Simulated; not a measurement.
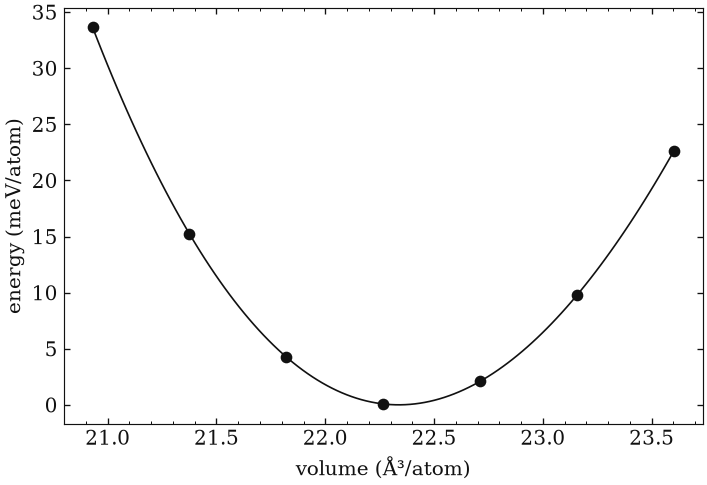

The plot gives the computed energy against volume for C, space group P6/mmm (No. 191).

Cell as given: a = 2.456 Å, b = 2.456 Å, c = 8.524 Å, α = 90.00°, β = 90.00°, γ = 120.00°; 2 atoms.

Computed with an electronic-structure code: all-electron LAPW DFT, no spin polarisation; energies at scaled volumes of the given cell, shape and fractions fixed, counted from the fit's minimum, third-order Birch-Murnaghan fit. Level: PBEsol.

k mesh 12×12×3; occupations Fermi–Dirac; smearing width 0.05 eV; potentials all electron LAPW, scalar relativistic; program settings basis error eV/atom 0.001.

This calculation gives: equilibrium volume 22.34 Å³/atom and bulk modulus 110 GPa.

Now the level changes from PBEsol to LDA. How do these quantities change?

The equilibrium volume falls from 22.34 to 21.96 Å³/atom (−1.7 %) and the bulk modulus rises from 110 to 114 GPa (+3.6 %).

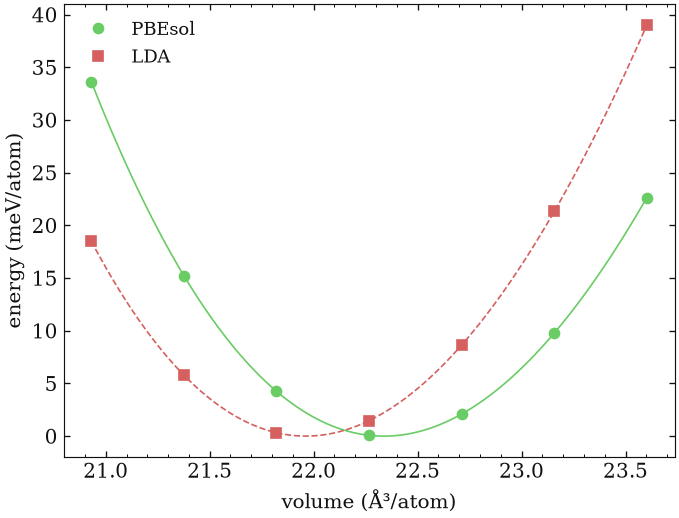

The two results together.

For both, limits of the calculation: the atomic fractions, and in a volume scan the shape, are frozen while scaling, which makes layered, chain and framework solids too stiff.

V0 and the bulk modulus come from third-order Birch–Murnaghan fits.

Wall time of the runs with 2 atoms in the input: PBEsol equation of state, 37 s; LDA equation of state, 40 s. They ran on one thread of AMD EPYC 7R43 (Zen 3). This isn't a like-for-like benchmark. The hosts were shared, so the times are rough. The program was a development build.
